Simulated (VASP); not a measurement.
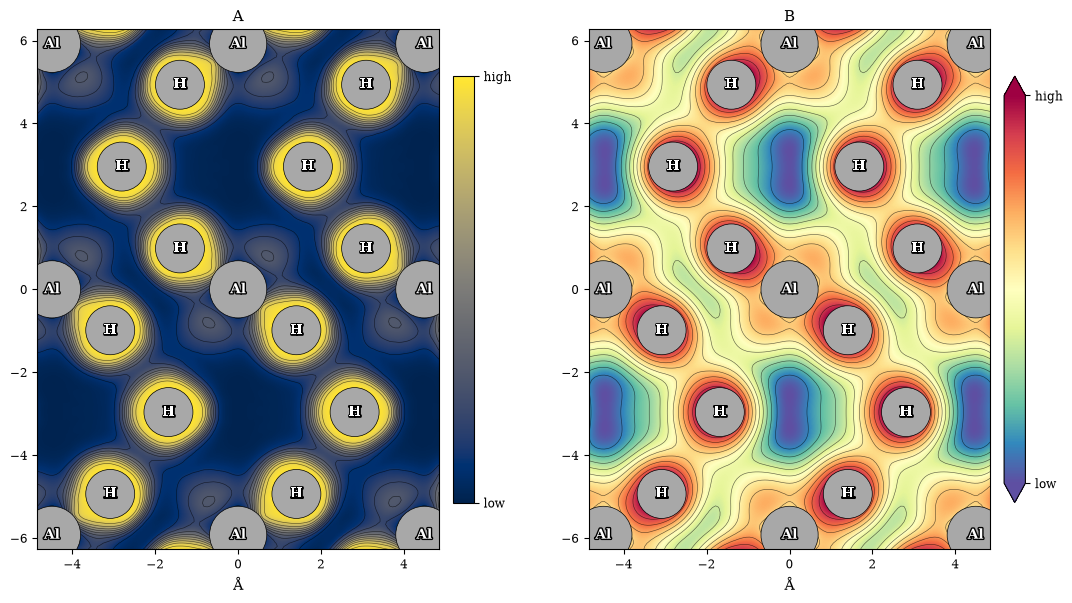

AlH3: 2 fields on the (100) plane of the conventional cell, with unlabelled colour scales. Grey discs cover the atomic cores.

Space group R-3c; a structure from a database of computed crystals, not necessarily the ambient phase.

All numbers below come from Kohn-Sham DFT of a periodic cell, PBE, VASP PAW PBE potentials, recommended (VASP 6.6.1).

```cif
data_structure
_symmetry_space_group_name_H-M 'P 1'
_symmetry_Int_Tables_number 1
_cell_length_a 4.4902
_cell_length_b 4.4902
_cell_length_c 11.8431
_cell_angle_alpha 90.000
_cell_angle_beta 90.000
_cell_angle_gamma 120.000
_cell_volume 206.79
loop_
_atom_site_label
_atom_site_type_symbol
_atom_site_fract_x
_atom_site_fract_y
_atom_site_fract_z
_atom_site_occupancy
Al1 Al 0.33333 0.66667 0.16667 1
Al2 Al 0.00000 0.00000 0.50000 1
Al3 Al 0.66667 0.33333 0.83333 1
Al4 Al 0.00000 0.00000 0.00000 1
Al5 Al 0.66667 0.33333 0.33333 1
Al6 Al 0.33333 0.66667 0.66667 1
H1 H 0.29210 0.95876 0.08333 1
H2 H 0.95876 0.29210 0.41667 1
H3 H 0.62543 0.62543 0.75000 1
H4 H 0.66667 0.70790 0.08333 1
H5 H 0.33333 0.04124 0.41667 1
H6 H 0.00000 0.37457 0.75000 1
H7 H 0.62543 0.00000 0.25000 1
H8 H 0.29210 0.33333 0.58333 1
H9 H 0.95876 0.66667 0.91667 1
H10 H 0.00000 0.62543 0.25000 1
H11 H 0.66667 0.95876 0.58333 1
H12 H 0.33333 0.29210 0.91667 1
H13 H 0.37457 0.37457 0.25000 1
H14 H 0.04124 0.70790 0.58333 1
H15 H 0.70790 0.04124 0.91667 1
H16 H 0.04124 0.33333 0.08333 1
H17 H 0.70790 0.66667 0.41667 1
H18 H 0.37457 0.00000 0.75000 1
```

Question: Match the panels to the quantities (electron localisation function and valence pseudo-density).

Answer: Panel A: electron localisation function. Panel B: valence pseudo-density. From the grid: Al–H (1.72 Å): the density is about 0.32 e/Å³ at the midpoint; the ELF climbs to about 1 towards the hydrogen.

Time and hardware: the PBE single point behind this (8 atoms in its input) took 49 s of wall time on one MPI rank of Intel Xeon Platinum 8375C (Ice Lake). Launch command: `mpirun -np 1 vasp_std > vasp.out`. The host was shared with other jobs, which can slow a run.
